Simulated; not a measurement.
**A series of single points on SnO**

System: SnO (4 atoms in the cell).
Method: DFT PBEsol, scalar-relativistic, plane waves, PAW, no spin polarisation.

The 6 runs differ only in the geometry, by a shift of atoms along one path in a fixed cell. The shift s is measured from run 4: O4 moves along the Cartesian direction (−0.71, 0.71, 0.00), and O3 with it in fixed proportion. The structure derives from a Materials Project entry.

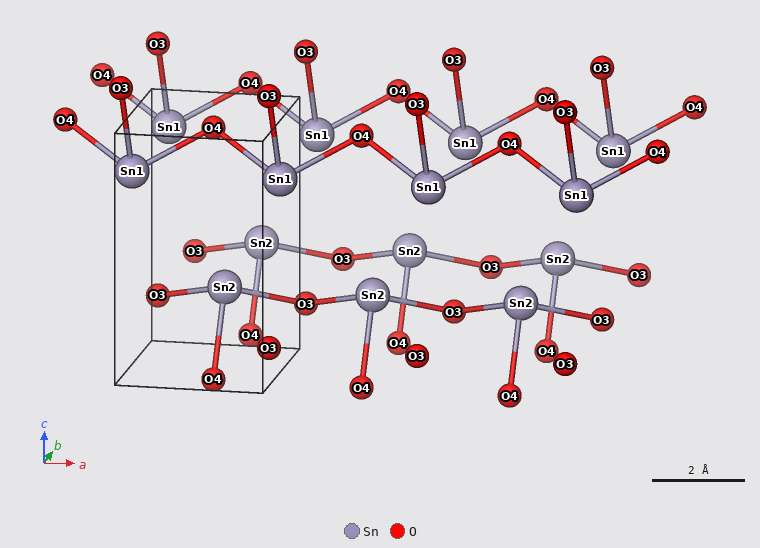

Figure 1. The structure of run 4 (ball-and-stick view of the cell of the calculation, set on other vectors, repeated 3 × 2 × 1, seen slightly off an axis; bonded neighbours outside the cell are drawn too; atoms are numbered from 1 in the order of the input).

## Input of run 4
```yaml
crystal:
  lattice:
    - [3.3156061815, 0.0, 0.0]
    - [0.0, 5.7049851891, 0.0]
    - [0.0, 0.0, 3.8941648049]
  atoms:
    - { symbol: Sn, position: [0.0, 0.2337892808, 0.5261742991] }
    - { symbol: Sn, position: [0.5, 0.7662107192, 0.0261742991] }
    - { symbol: O, position: [0.0266582769, 0.8698632308, 0.7238267009] }
    - { symbol: O, position: [0.5266582769, 0.0991504144, 0.2238267009] }
basis:
  ecutwfc: 420
kpoints:
  mp_grid: { grid: [8, 6, 8] }
hamiltonian:
  xc: pbesol
scf:
  occupations: { method: gaussian, width: 0.05 }
output:
  forces: true
  stress: true
  eigenvalues: true
```

Lattice vectors (Å) and fractional positions of run 4:
```
   3.315606    0.000000    0.000000
   0.000000    5.704985    0.000000
   0.000000    0.000000    3.894165
Sn  0.000000  0.233789  0.526174
Sn  0.500000  0.766211  0.026174
O   0.026658  0.869863  0.723827
O   0.526658  0.099150  0.223827
```

Run 5 differs from it as follows:
```diff
-    - { symbol: O, position: [0.0266582769, 0.8698632308, 0.7238267009] }
-    - { symbol: O, position: [0.5266582769, 0.0991504144, 0.2238267009] }
+    - { symbol: O, position: [0.0133291384, 0.8776098195, 0.7238267009] }
+    - { symbol: O, position: [0.5133291384, 0.1068970031, 0.2238267009] }
```

## Results, with one run withheld

| run | shift s of O4 (Å) | free energy per atom, from the lowest run given (meV) | pressure (GPa) | gap on the mesh (eV) | force along the path (eV/Å) |
| --- | --- | --- | --- | --- | --- |
| 1 | −0.2500 | 243.24 | 6.88 | 0.85 | 6.070 |
| 2 | −0.1875 | 157.39 | 4.75 | 1.02 | 4.930 |
| 3 | −0.0625 | 36.65 | 1.69 | 1.16 | 2.835 |
| 4 | 0.0000 | 0.00 | 0.75 | 1.20 | 1.863 |
| 5 | 0.0625 | ? | ? | ? | ? |
| 6 | 0.3750 | 88.84 | 3.02 | 1.10 | −3.854 |

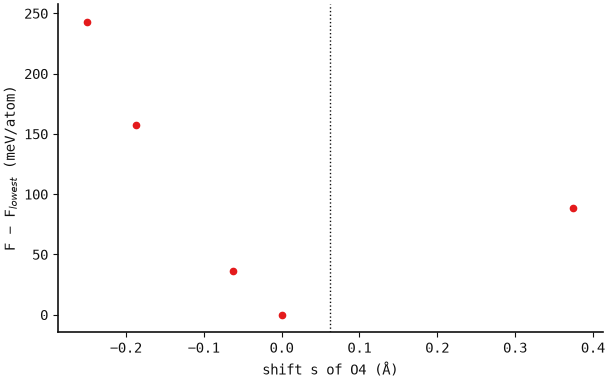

Figure 2. Free energy per atom of the runs given; the dotted line marks run 5.

What should run 5 give?

A cubic polynomial in the coordinate, fitted to the 5 runs given, misses them by at most 0.17 meV per atom. With x = s + 0.0250, it reads F = 12.771 − 556.64 x + 2001.6 x² − 336.47 x³ (meV per atom). At run 5 it gives −20.84 meV per atom, and the run itself gives −21.73. The slope of the fit gives a force −dF/ds of 0.856 eV/Å along the path (summed over the atoms that move), and the printed forces give 0.923 eV/Å. The fit has its minimum at s = 0.1193 Å. So low a polynomial doesn't follow these energies more closely. The gap on the mesh lies between 0.85 eV (run 1) and 1.23 eV (run 5); run 5 has 1.23 eV. These are gaps of this functional on this mesh, which can miss the band edges; they aren't the measured gap.

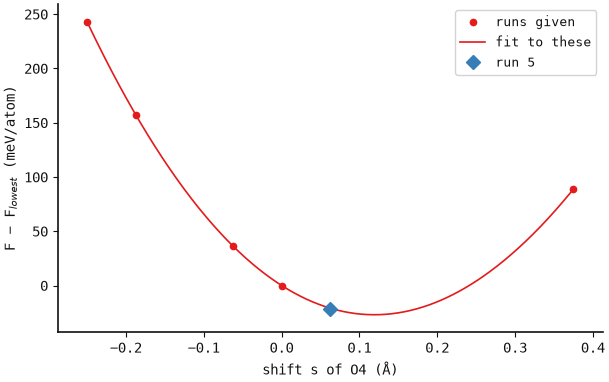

Figure 3. The fit and the withheld run.

## Output, shortened to warnings, some set-up lines, iterations and results (run 5)
```
Basis set: ecut = 420 eV, 1449 PW (Γ), exchange–correlation on 48×80×54 points (8 copies of the dense FFT grid, shifted against one another)
Symmetry: 1 space group operations
k-points: 196 of 384 (time reversal used)
Initial density: superposition of atomic densities (neutral atoms: chi_scale 0, normalization atom), corrected by the library's trained network
[...]
SCF iter   1: F=—  HF=-13021.048010 eV  |F-HF|=—  |Δ(HF+E_count)|=         —  Δρ=1.48e-2  dr2=1.55e-1  ethr=1.77e-3  ⟨swp⟩=6.2  Hψ=21780  notcnv=0
SCF iter   2: F=—  HF=-13021.015448 eV  |F-HF|=—  |Δ(HF+E_count)|=   3.26e-2  Δρ=2.11e-3  dr2=3.34e-3  ethr=3.88e-4  ⟨swp⟩=2.2  Hψ=7884  notcnv=0
SCF iter   3: F=—  HF=-13021.015032 eV  |F-HF|=—  |Δ(HF+E_count)|=   4.16e-4  Δρ=7.25e-4  dr2=1.68e-4  ethr=8.34e-6  ⟨swp⟩=2.0  Hψ=6478  notcnv=0
SCF iter   4: F=—  HF=-13021.015058 eV  |F-HF|=—  |Δ(HF+E_count)|=   2.67e-5  Δρ=2.19e-4  dr2=5.87e-5  ethr=4.19e-7  ⟨swp⟩=2.0  Hψ=8624  notcnv=0
SCF iter   5: F=—  HF=-13021.015044 eV  |F-HF|=—  |Δ(HF+E_count)|=   1.44e-5  Δρ=4.47e-5  dr2=7.84e-7  ethr=1.47e-7  ⟨swp⟩=2.0  Hψ=8521  notcnv=0
SCF iter   6: F=-13021.015045 eV  HF=-13021.015045 eV  |F-HF|=5.87e-8  |Δ(HF+E_count)|=   6.48e-7  Δρ=1.15e-5  dr2=4.45e-8  ethr=2.50e-10  ⟨swp⟩=7.2  Hψ=22744  notcnv=0
SCF 1 converged in 6 iterations: F = -13021.015045 eV  dr2 = 4.45e-8
SCF converged after 6 iterations
Free energy (F): -13021.015045 eV
Harris-Foulkes:  -13021.015045 eV  (|F-HF|=5.87e-8)
Internal energy: -13021.015045 eV  (E = F + TS)
E sigma→0 (E₀):  -13021.015045 eV
Fermi energy:    8.926792 eV
--- Per-component energies (eV) ---
  E_band       = -217.352401
  E_kinetic    = 722.232025
  E_local      = -2822.183695  (includes V_loc(G=0)·N_el)
  E_nonlocal   = 36.182915
  E_hartree    = 1502.941166
  E_xc         = -903.945054
  E_vxc        = -380.253521  (∫ρ·V_xc dr)
  E_paw        = -8434.035931  (= ΣΔE_a)
  E_vpaw       = -779.216926  (= ΣTr[D̂ρ^β])
  E_aug_tail   = 0.004826  (compensation charges beyond the density's cutoff)
  E_ewald      = -3122.851552
  E_core_change = 0.640255  (= ΣΔE_core)
  E_smearing   = -0.000000  (= −TS)
  E_closure    = 0.000000  (closes the sum)
  Σ components = -13021.015045   (vs F -13021.015045, Δ=0.00e0)
--- Forces (eV/Å), atoms counted from 1 ---
  atom   1  Sn     0.21952095    -0.35302452    -0.02834752
  atom   2  Sn     0.27211598    -0.46060739     0.05845168
  atom   3  O     -0.27761653     0.38966082    -0.17178482
  atom   4  O     -0.21401807     0.42397012     0.14187863
  max |Σ_I F_I| component: 1.98e-4 eV/Å
--- Stress (GPa, compression-positive) ---
        0.204896      -0.007564       1.128802
       -0.007564       0.215685       0.386352
        1.128801       0.386353       0.126685
  P = ⅓ Tr σ = 0.1824 GPa (1.824 kbar)
```

Run times: 6 timed runs behind this (PBEsol single point; inputs of 4 atoms) took 20 to 24 s of wall time each (median 22 s), on one thread (processor not recorded). The program was a development build.
